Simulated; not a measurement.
## LiAl₄Ga₄N₈: nudged elastic band (part 1 of 2)

LiAl₄Ga₄N₈ (defect cell, 17 atoms in the cell), computed with DFT PBE, scalar-relativistic, plane waves, PAW, no spin polarisation.

The structure derives from a Materials Project entry. It belongs to a series of runs on one base structure; here: climbing-image band for the jump of Li by 3.16 A. Figures and captions count atoms from 1; the log counts them from 0 in places.

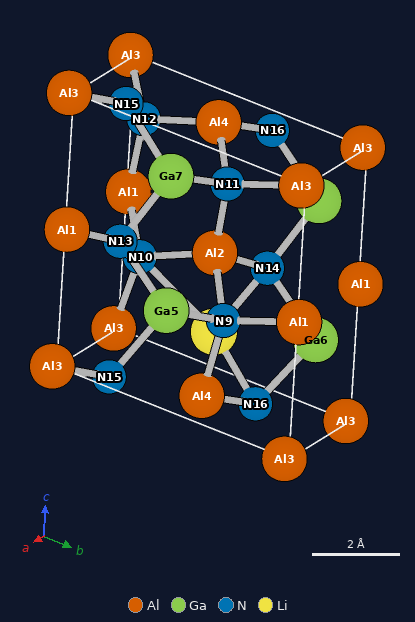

**Figure 1.** The structure as given in the input (ball-and-stick view of the cell of the calculation, seen slightly off an axis; atoms are numbered from 1 in the order of the input). An atom can appear more than once, as a periodic image.

### Results in brief

```json
{"quantity": "outcome", "value": "converged"}
{"quantity": "highest image above the start", "value": "0.987 eV"}
{"quantity": "highest image above the end", "value": "0.987 eV"}
{"quantity": "electrons treated", "value": "107"}
{"quantity": "hardware", "value": "4 threads of AMD EPYC (Zen 4), 24 GiB of memory available, shared host"}
{"quantity": "wall time", "value": "68 s (CPU time 3.3 min)"}
{"quantity": "peak memory", "value": "0.84 GiB"}
```

### Notes

The cell holds an odd number of electrons but the run has no spin polarisation. The k-point mesh may be coarse for a cell of this size, so the results may not be converged. The order of the saddle point was not checked.

### Input
```yaml
crystal:
  lattice:
    - [1.5861104019, -2.7472238026, 5.1427755772]
    - [1.5861104019, -2.7472238026, -5.1427755772]
    - [3.1722208039, 5.4944476051, 0.0]
  atoms:
    - { symbol: Al, position: [0.998257697, 0.0068597227, 0.5034260638] }
    - { symbol: Al, position: [0.5099336813, 0.5137327917, 0.5219767641] }
    - { symbol: Al, position: [0.9992455545, -0.0190087057, -0.0054836563] }
    - { symbol: Al, position: [0.5152141061, 0.4969596537, -0.0054866763] }
    - { symbol: Ga, position: [0.8991707886, 0.4206418924, 0.3333348556] }
    - { symbol: Ga, position: [0.4143794104, 0.9358540962, 0.333331811] }
    - { symbol: Ga, position: [0.9155765622, 0.4097665249, 0.823650518] }
    - { symbol: Ga, position: [0.4222044115, 0.915824173, 0.8363393211] }
    - { symbol: "N", position: [0.7112769867, 0.6167869363, 0.3373215417] }
    - { symbol: "N", position: [0.2222240077, 0.1277385108, 0.3373226649] }
    - { symbol: "N", position: [0.7336788949, 0.6037449828, 0.8357311449] }
    - { symbol: "N", position: [0.2284067064, 0.1098044099, 0.8365220761] }
    - { symbol: "N", position: [0.8101622482, 0.1869454678, 0.4954210581] }
    - { symbol: "N", position: [0.3102950992, 0.6888493706, 0.497452838] }
    - { symbol: "N", position: [0.824112318, 0.1797912908, -0.0011890477] }
    - { symbol: "N", position: [0.3207121417, 0.676386918, -0.0011909821] }
    - { symbol: Li, position: [0.2181528044, 0.4577847188, 0.1742458576] }
basis:
  ecutwfc: 420
  xc_grid: 2
kpoints:
  mp_grid: { grid: [2, 2, 2], shift: [0.5, 0.5, 0.5] }
hamiltonian:
  xc: pbe
scf:
  occupations: { method: gaussian, width: 0.02 }
output:
  forces: true
neb:
  images: 3
  f_tol: 0.05
  max_iterations: 70
  order_check: false
  final_atoms:
    - { symbol: Al, position: [1.0082439723, 0.0120430828, 0.5219767641] }
    - { symbol: Al, position: [0.4965663411, 0.5051683668, 0.5034260638] }
    - { symbol: Al, position: [1.0135250494, -0.0047292108, -0.0054836563] }
    - { symbol: Al, position: [0.49755367, 0.4792992176, -0.0054866763] }
    - { symbol: Ga, position: [0.9126929633, 0.4341640671, 0.3333348556] }
    - { symbol: Ga, position: [0.3974777148, 0.9189524006, 0.333331811] }
    - { symbol: Ga, position: [0.9205151482, 0.4141349096, 0.8363393211] }
    - { symbol: Ga, position: [0.4138839931, 0.9080739558, 0.823650518] }
    - { symbol: "N", position: [0.7205346053, 0.6260445549, 0.3373215417] }
    - { symbol: "N", position: [0.2095841541, 0.1150986572, 0.3373226649] }
    - { symbol: "N", position: [0.7267176663, 0.6081153697, 0.8365220761] }
    - { symbol: "N", position: [0.2319861621, 0.10205225, 0.8357311449] }
    - { symbol: "N", position: [0.8086034675, 0.1871577388, 0.497452838] }
    - { symbol: "N", position: [0.3084755903, 0.6852588099, 0.4954210581] }
    - { symbol: "N", position: [0.8190196615, 0.1746986343, -0.0011890477] }
    - { symbol: "N", position: [0.3224220999, 0.6780968762, -0.0011909821] }
    - { symbol: Li, position: [0.7164611388, 0.9560930533, 0.1742458576] }
```

Launched with:
```bash
dft run input.yaml --threads 4 --pin off --max-ram 10240MiB --backend cpu --events-out ev --progress --plain --runs-dir out
```

### The program's output
```
Warning: neb: disabling space-group detection — the band's intermediate images generally break the endpoint symmetry, so no spatial operation reduces the k-mesh or symmetrises the density, except that a semilocal band can use its path's symmetry ahead of convergence; time reversal is kept, so that k and −k are solved as one point where they differ and the mesh holds both, and exact exchange and, on two spinor components, a DFT+U term hold to it where the run has them: on two components no moment then forms, and a state that bears one, which a typed moment (crystal.atoms[].spin; refused beside efield: under a hybrid functional) reaches, can lie lower, under hf by electronvolts; crystal.symmetry.detect: false (a key that needs symmetry detection or time reversal refuses this as the deck is read) with time_reversal: false beside it drops time reversal too
Engine: dft, x86_64-unknown-linux-gnu
Pseudopotentials: kind: paw
Pseudopotential: Al, paw, valence charge 3, recommended cutoff 420 eV (normal), Al.paw
Pseudopotential: Ga, paw, valence charge 13, recommended cutoff 420 eV (normal), Ga.paw
Pseudopotential: N, paw, valence charge 5, recommended cutoff 420 eV (normal), N.paw
Pseudopotential: Li, paw, valence charge 3, recommended cutoff 420 eV (normal), Li.paw
Functional definition: PBE
  parameter kappa = 0.804
  parameter beta = 0.06672455060314922
  exchange = pbe_x(kappa = kappa, mu = beta*pi^2/3)
  correlation = pbe_c(beta = beta)
parallel-image band execution: 2 concurrent image workers
NEB image 0
Crystal: 17 atoms, lattice volume = 179.273 Å³
Basis set: ecut = 420 eV, 3525 PW (Γ), exchange–correlation on 90×90×90 points (8 copies of the dense FFT grid, shifted against one another)
Bands: 71, of which v1, the nominal top of the filled ones, is band 54 counted from 1 (53 counted from 0)
Symmetry: 1 space group operations
k-points: 4 of 8 (time reversal used)
Non-local potential: Al, projectors of the file, l = 0: 2, l = 1: 2, l = 2: 1
Non-local potential: Ga, projectors of the file, l = 0: 2, l = 1: 2, l = 2: 3, l = 3: 1
Non-local potential: N, projectors of the file, l = 0: 2, l = 1: 2, l = 2: 1
Non-local potential: Li, projectors of the file, l = 0: 3, l = 1: 2, l = 2: 1
PAW form: soft (Blöchl's): semilocal exchange-correlation on the pseudo side does not see the compensation charge
PAW one-centre angular grid: Al, 110 points (default); XC on 64 Gauss nodes
PAW one-centre angular grid: Ga, 590 points (default); XC on 64 Gauss nodes
PAW one-centre angular grid: N, 110 points (default); XC on 64 Gauss nodes
PAW one-centre angular grid: Li, 110 points (default); XC on 64 Gauss nodes
Initial density: superposition of atomic densities (neutral atoms: chi_scale 0, normalization atom), corrected by the library's trained network
Initial wavefunctions: pseudopotential atomic-orbital guess
Functional: x = pbe(κ = 0.804, μ = 0.2195149727645171), c = pbe(β = 0.06672455060314922)
SCF iter   1: F=—  HF=-20569.936656 eV  |F-HF|=—  |Δ(HF+E_count)|=         —  Δρ=6.34e-3  dr2=9.62e-2  ethr=1.77e-3  ⟨swp⟩=6.0  Hψ=1252  notcnv=0  defer=13
preconditioner: auto → Resta (q_TF=auto, 2.503 Å⁻¹)  ε∞=4.3  [insulator: Δε(μ)=0.191 eV  Ē_g=15.547 eV  σ=0.020 eV  W_gap=1.00  n_scr=46 (ndim 8)  ℏωp=28.4 eV  f_vac=0.000  D(μ)=0.00/eV (n_scr^D=0)  ε∞_Penn≈4.3]
SCF iter   2: F=—  HF=-20569.919157 eV  |F-HF|=—  |Δ(HF+E_count)|=   1.75e-2  Δρ=3.35e-3  dr2=2.58e-2  ethr=8.99e-5  ⟨swp⟩=2.0  Hψ=359  notcnv=0  defer=40
SCF iter   3: F=—  HF=-20569.914830 eV  |F-HF|=—  |Δ(HF+E_count)|=   4.33e-3  Δρ=1.39e-3  dr2=5.72e-3  ethr=2.41e-5  ⟨swp⟩=2.0  Hψ=372  notcnv=0  defer=40
SCF iter   4: F=—  HF=-20569.913897 eV  |F-HF|=—  |Δ(HF+E_count)|=   9.32e-4  Δρ=4.28e-4  dr2=3.89e-4  ethr=5.34e-6  ⟨swp⟩=2.0  Hψ=371  notcnv=0  defer=40
SCF iter   5: F=—  HF=-20569.913906 eV  |F-HF|=—  |Δ(HF+E_count)|=   8.64e-6  Δρ=1.54e-4  dr2=4.37e-5  ethr=3.64e-7  ⟨swp⟩=2.0  Hψ=444  notcnv=0  defer=40
SCF iter   6: F=—  HF=-20569.914073 eV  |F-HF|=—  |Δ(HF+E_count)|=   1.67e-4  Δρ=6.44e-5  dr2=6.48e-6  ethr=4.09e-8  ⟨swp⟩=2.0  Hψ=433  notcnv=0  defer=40
SCF iter   7: F=—  HF=-20569.914073 eV  |F-HF|=—  |Δ(HF+E_count)|=   5.45e-7  Δρ=2.08e-5  dr2=7.56e-7  ethr=6.06e-9  ⟨swp⟩=2.0  Hψ=439  notcnv=0  defer=40
SCF iter   8: F=—  HF=-20569.914073 eV  |F-HF|=—  |Δ(HF+E_count)|=   1.97e-7  Δρ=7.99e-6  dr2=1.12e-7  ethr=7.06e-10  ⟨swp⟩=2.0  Hψ=452  notcnv=0  defer=40
SCF iter   9: F=-20569.914073 eV  HF=-20569.914073 eV  |F-HF|=9.86e-10  |Δ(HF+E_count)|=   2.24e-9  Δρ=2.38e-6  dr2=1.06e-8  ethr=9.35e-11  ⟨swp⟩=4.0  Hψ=842  notcnv=0
SCF 1 converged in 9 iterations: F = -20569.914073 eV  dr2 = 1.06e-8
  greatest PAW one-centre occupation: 1.000 electrons in one spin orbital (limit 2), on the Li atom at site 16 (counted from 0), in its partial waves of l = 0
NSCF: frozen V_eff on 4 k-points
NEB image 4
SCF iter   1: F=—  HF=-20569.936663 eV  |F-HF|=—  |Δ(HF+E_count)|=         —  Δρ=6.35e-3  dr2=9.63e-2  ethr=1.77e-3  ⟨swp⟩=6.0  Hψ=1252  notcnv=0  defer=13
SCF iter   2: F=—  HF=-20569.919151 eV  |F-HF|=—  |Δ(HF+E_count)|=   1.75e-2  Δρ=3.35e-3  dr2=2.58e-2  ethr=9.00e-5  ⟨swp⟩=2.0  Hψ=359  notcnv=0  defer=40
SCF iter   3: F=—  HF=-20569.914830 eV  |F-HF|=—  |Δ(HF+E_count)|=   4.32e-3  Δρ=1.40e-3  dr2=5.74e-3  ethr=2.41e-5  ⟨swp⟩=2.0  Hψ=372  notcnv=0  defer=40
SCF iter   4: F=—  HF=-20569.913895 eV  |F-HF|=—  |Δ(HF+E_count)|=   9.35e-4  Δρ=4.27e-4  dr2=3.90e-4  ethr=5.36e-6  ⟨swp⟩=2.0  Hψ=371  notcnv=0  defer=40
SCF iter   5: F=—  HF=-20569.913895 eV  |F-HF|=—  |Δ(HF+E_count)|=   6.61e-8  Δρ=1.54e-4  dr2=4.37e-5  ethr=3.64e-7  ⟨swp⟩=2.0  Hψ=444  notcnv=0  defer=40
SCF iter   6: F=—  HF=-20569.914073 eV  |F-HF|=—  |Δ(HF+E_count)|=   1.77e-4  Δρ=6.43e-5  dr2=6.47e-6  ethr=4.09e-8  ⟨swp⟩=2.0  Hψ=433  notcnv=0  defer=40
SCF iter   7: F=—  HF=-20569.914073 eV  |F-HF|=—  |Δ(HF+E_count)|=   5.58e-7  Δρ=2.07e-5  dr2=7.54e-7  ethr=6.05e-9  ⟨swp⟩=2.0  Hψ=439  notcnv=0  defer=40
SCF iter   8: F=—  HF=-20569.914073 eV  |F-HF|=—  |Δ(HF+E_count)|=   1.98e-7  Δρ=7.96e-6  dr2=1.11e-7  ethr=7.05e-10  ⟨swp⟩=2.0  Hψ=452  notcnv=0  defer=40
SCF iter   9: F=-20569.914073 eV  HF=-20569.914073 eV  |F-HF|=9.60e-10  |Δ(HF+E_count)|=   2.30e-9  Δρ=2.38e-6  dr2=1.05e-8  ethr=9.35e-11  ⟨swp⟩=4.0  Hψ=842  notcnv=0
SCF 2 converged in 9 iterations: F = -20569.914073 eV  dr2 = 1.05e-8
[... from here on the iterations of each SCF are left out, up to the last one ...]
NSCF: frozen V_eff on 4 k-points
NEB end point (image 0): max|allowed force component| = 3.544e-3 eV/Å (the criterion of neb.relax_end_points is 1.000e-2)
NEB end point (image 4): max|allowed force component| = 3.544e-3 eV/Å (the criterion of neb.relax_end_points is 1.000e-2)
NEB image 1
preconditioner: auto → Resta (q_TF=auto, 2.503 Å⁻¹)  ε∞=4.4  [insulator: Δε(μ)=0.190 eV  Ē_g=15.519 eV  σ=0.020 eV  W_gap=1.00  n_scr=46 (ndim 8)  ℏωp=28.4 eV  f_vac=0.000  D(μ)=0.00/eV (n_scr^D=0)  ε∞_Penn≈4.4]
SCF 3 converged in 8 iterations: F = -20566.661936 eV  dr2 = 1.69e-8
NEB image 2
preconditioner: auto → Resta (q_TF=auto, 2.503 Å⁻¹)  ε∞=4.4  [insulator: Δε(μ)=0.116 eV  Ē_g=15.477 eV  σ=0.020 eV  W_gap=1.00  n_scr=46 (ndim 8)  ℏωp=28.4 eV  f_vac=0.000  D(μ)=0.01/eV (n_scr^D=0)  ε∞_Penn≈4.4]
SCF 4 converged in 8 iterations: F = -20560.002633 eV  dr2 = 3.49e-8
NEB image 3
preconditioner: auto → Resta (q_TF=auto, 2.503 Å⁻¹)  ε∞=4.4  [insulator: Δε(μ)=0.187 eV  Ē_g=15.519 eV  σ=0.020 eV  W_gap=1.00  n_scr=46 (ndim 8)  ℏωp=28.4 eV  f_vac=0.000  D(μ)=0.00/eV (n_scr^D=0)  ε∞_Penn≈4.4]
SCF 5 converged in 8 iterations: F = -20566.661937 eV  dr2 = 1.68e-8
NEB iter   1: max|band force component| = 2.245e1 eV/Å  barrier→ = 9.9114 eV  barrier← = 9.9114 eV  Δτ_max = 0.1524 Å  (42 SCF iters)
NEB image 1
Initial density: handed on by an earlier stage of this run
Initial wavefunctions: those handed on with the density
preconditioner: auto → Resta (q_TF=auto, 2.503 Å⁻¹)  ε∞=4.4  [insulator: Δε(μ)=0.194 eV  Ē_g=15.509 eV  σ=0.020 eV  W_gap=1.00  n_scr=46 (ndim 8)  ℏωp=28.4 eV  f_vac=0.000  D(μ)=0.00/eV (n_scr^D=0)  ε∞_Penn≈4.4]
SCF 6 converged in 8 iterations: F = -20567.993590 eV  dr2 = 1.98e-8
NEB image 2
preconditioner: auto → Resta (q_TF=auto, 2.503 Å⁻¹)  ε∞=4.4  [insulator: Δε(μ)=0.175 eV  Ē_g=15.513 eV  σ=0.020 eV  W_gap=1.00  n_scr=46 (ndim 8)  ℏωp=28.4 eV  f_vac=0.000  D(μ)=0.00/eV (n_scr^D=0)  ε∞_Penn≈4.4]
SCF 7 converged in 9 iterations: F = -20564.815033 eV  dr2 = 1.02e-8
NEB image 3
SCF 8 converged in 8 iterations: F = -20567.993592 eV  dr2 = 1.98e-8
NEB iter   2: max|band force component| = 1.079e1 eV/Å  barrier→ = 5.0990 eV  barrier← = 5.0990 eV  Δτ_max = 0.1899 Å  (25 SCF iters)
[... from here on the SCF iterations and repeated set-up lines of each step are left out, up to the last step ...]
NEB image 1
SCF 9 converged in 8 iterations: F = -20568.830783 eV  dr2 = 3.51e-8
NEB image 2
SCF 10 converged in 9 iterations: F = -20567.451749 eV  dr2 = 1.25e-8
NEB image 3
SCF 11 converged in 8 iterations: F = -20568.830785 eV  dr2 = 3.51e-8
NEB iter   3: max|band force component| = 5.234e0 eV/Å  barrier→ = 2.4623 eV  barrier← = 2.4623 eV  Δτ_max = 0.1581 Å  (25 SCF iters)
NEB image 1
SCF 12 converged in 7 iterations: F = -20568.957269 eV  dr2 = 2.64e-8
NEB image 2
SCF 13 converged in 8 iterations: F = -20568.311315 eV  dr2 = 3.17e-8
NEB image 3
SCF 14 converged in 7 iterations: F = -20568.957270 eV  dr2 = 2.65e-8
NEB iter   4: max|band force component| = 2.305e0 eV/Å  barrier→ = 1.6028 eV  barrier← = 1.6028 eV  Δτ_max = 0.1108 Å  (22 SCF iters)
NEB image 1
SCF 15 converged in 7 iterations: F = -20568.984657 eV  dr2 = 9.21e-9
NEB image 2
SCF 16 converged in 7 iterations: F = -20568.615223 eV  dr2 = 3.96e-8
NEB image 3
SCF 17 converged in 7 iterations: F = -20568.984657 eV  dr2 = 9.10e-9
NEB iter   5: max|band force component| = 9.787e-1 eV/Å  barrier→ = 1.2989 eV  barrier← = 1.2989 eV  Δτ_max = 0.1241 Å  (21 SCF iters)
NEB image 1
SCF 18 converged in 9 iterations: F = -20569.004119 eV  dr2 = 4.05e-8
NEB image 2
SCF 19 converged in 8 iterations: F = -20568.788365 eV  dr2 = 7.62e-9
NEB image 3
SCF 20 converged in 9 iterations: F = -20569.004120 eV  dr2 = 4.04e-8
NEB iter   6: max|band force component| = 7.964e-1 eV/Å  barrier→ = 1.1257 eV  barrier← = 1.1257 eV  Δτ_max = 0.1925 Å  (26 SCF iters)
NEB image 1
SCF 21 converged in 8 iterations: F = -20569.064452 eV  dr2 = 3.84e-8
NEB image 2
SCF 22 converged in 8 iterations: F = -20568.873298 eV  dr2 = 2.45e-8
NEB image 3
SCF 23 converged in 8 iterations: F = -20569.064453 eV  dr2 = 3.83e-8
NEB iter   7: max|band force component| = 7.631e-1 eV/Å  barrier→ = 1.0408 eV  barrier← = 1.0408 eV  Δτ_max = 0.0975 Å  (24 SCF iters)
NEB image 1
SCF 24 converged in 7 iterations: F = -20569.113025 eV  dr2 = 2.61e-8
NEB image 2
SCF 25 converged in 8 iterations: F = -20568.852235 eV  dr2 = 1.30e-8
NEB image 3
SCF 26 converged in 7 iterations: F = -20569.113027 eV  dr2 = 2.75e-8
NEB iter   8: max|band force component| = 1.139e0 eV/Å  barrier→ = 1.0618 eV  barrier← = 1.0618 eV  Δτ_max = 0.0491 Å  (22 SCF iters)
NEB image 1
SCF 27 converged in 7 iterations: F = -20569.133128 eV  dr2 = 7.29e-9
NEB image 2
SCF 28 converged in 7 iterations: F = -20568.930349 eV  dr2 = 3.42e-8
NEB image 3
SCF 29 converged in 7 iterations: F = -20569.133129 eV  dr2 = 7.35e-9
NEB iter   9: max|band force component| = 3.021e-1 eV/Å  barrier→ = 0.9837 eV  barrier← = 0.9837 eV  CI = image 2  Δτ_max = 0.0495 Å  (21 SCF iters)
NEB image 1
SCF 30 converged in 7 iterations: F = -20569.175980 eV  dr2 = 1.99e-8
NEB image 2
SCF 31 converged in 7 iterations: F = -20568.928856 eV  dr2 = 4.24e-9
NEB image 3
SCF 32 converged in 7 iterations: F = -20569.130545 eV  dr2 = 1.96e-8
NEB iter  10: max|band force component| = 2.699e-1 eV/Å  barrier→ = 0.9852 eV  barrier← = 0.9852 eV  CI = image 2  Δτ_max = 0.0495 Å  (21 SCF iters)
NEB image 1
SCF 33 converged in 6 iterations: F = -20569.205702 eV  dr2 = 6.90e-8
NEB image 2
SCF 34 converged in 7 iterations: F = -20568.923942 eV  dr2 = 8.71e-9
NEB image 3
SCF 35 converged in 6 iterations: F = -20569.113866 eV  dr2 = 6.01e-8
NEB iter  11: max|band force component| = 2.445e-1 eV/Å  barrier→ = 0.9901 eV  barrier← = 0.9901 eV  CI = image 2  Δτ_max = 0.0988 Å  (19 SCF iters)
NEB image 1
SCF 36 converged in 6 iterations: F = -20569.260831 eV  dr2 = 9.90e-8
NEB image 2
SCF 37 converged in 7 iterations: F = -20568.910676 eV  dr2 = 3.15e-8
NEB image 3
SCF 38 converged in 7 iterations: F = -20569.085723 eV  dr2 = 1.63e-8
NEB iter  12: max|band force component| = 3.206e-1 eV/Å  barrier→ = 1.0034 eV  barrier← = 1.0034 eV  CI = image 2  Δτ_max = 0.1197 Å  (20 SCF iters)
NEB image 1
SCF 39 converged in 7 iterations: F = -20569.328625 eV  dr2 = 1.07e-8
NEB image 2
SCF 40 converged in 7 iterations: F = -20568.901742 eV  dr2 = 5.56e-8
NEB image 3
SCF 41 converged in 6 iterations: F = -20569.060105 eV  dr2 = 9.91e-8
NEB iter  13: max|band force component| = 2.122e-1 eV/Å  barrier→ = 1.0123 eV  barrier← = 1.0123 eV  CI = image 2  Δτ_max = 0.0917 Å  (20 SCF iters)
NEB image 1
SCF 42 converged in 6 iterations: F = -20569.380340 eV  dr2 = 8.35e-8
NEB image 2
SCF 43 converged in 7 iterations: F = -20568.908165 eV  dr2 = 2.38e-8
NEB image 3
SCF 44 converged in 6 iterations: F = -20569.045082 eV  dr2 = 3.22e-8
NEB iter  14: max|band force component| = 1.539e-1 eV/Å  barrier→ = 1.0059 eV  barrier← = 1.0059 eV  CI = image 2  Δτ_max = 0.0822 Å  (19 SCF iters)
NEB image 1
SCF 45 converged in 6 iterations: F = -20569.335385 eV  dr2 = 5.52e-8
NEB image 2
SCF 46 converged in 7 iterations: F = -20568.916985 eV  dr2 = 2.33e-8
NEB image 3
SCF 47 converged in 6 iterations: F = -20569.069184 eV  dr2 = 4.96e-8
NEB iter  15: max|band force component| = 1.285e-1 eV/Å  barrier→ = 0.9971 eV  barrier← = 0.9971 eV  CI = image 2  Δτ_max = 0.0579 Å  (19 SCF iters)
NEB image 1
SCF 48 converged in 6 iterations: F = -20569.367904 eV  dr2 = 2.16e-8
NEB image 2
SCF 49 converged in 7 iterations: F = -20568.918865 eV  dr2 = 1.07e-8
NEB image 3
SCF 50 converged in 6 iterations: F = -20569.056938 eV  dr2 = 1.47e-8
NEB iter  16: max|band force component| = 1.258e-1 eV/Å  barrier→ = 0.9952 eV  barrier← = 0.9952 eV  CI = image 2  Δτ_max = 0.0180 Å  (19 SCF iters)
NEB image 1
SCF 51 converged in 6 iterations: F = -20569.373130 eV  dr2 = 2.66e-9
NEB image 2
SCF 52 converged in 6 iterations: F = -20568.923313 eV  dr2 = 4.79e-8
NEB image 3
SCF 53 converged in 6 iterations: F = -20569.058712 eV  dr2 = 4.94e-10
NEB iter  17: max|band force component| = 7.685e-2 eV/Å  barrier→ = 0.9908 eV  barrier← = 0.9908 eV  CI = image 2  Δτ_max = 0.0250 Å  (18 SCF iters)
NEB image 1
SCF 54 converged in 6 iterations: F = -20569.388801 eV  dr2 = 2.30e-8
NEB image 2
SCF 55 converged in 6 iterations: F = -20568.926141 eV  dr2 = 7.37e-8
NEB image 3
SCF 56 converged in 6 iterations: F = -20569.056365 eV  dr2 = 6.18e-9
NEB iter  18: max|band force component| = 5.446e-2 eV/Å  barrier→ = 0.9879 eV  barrier← = 0.9879 eV  CI = image 2  Δτ_max = 0.0151 Å  (18 SCF iters)
```
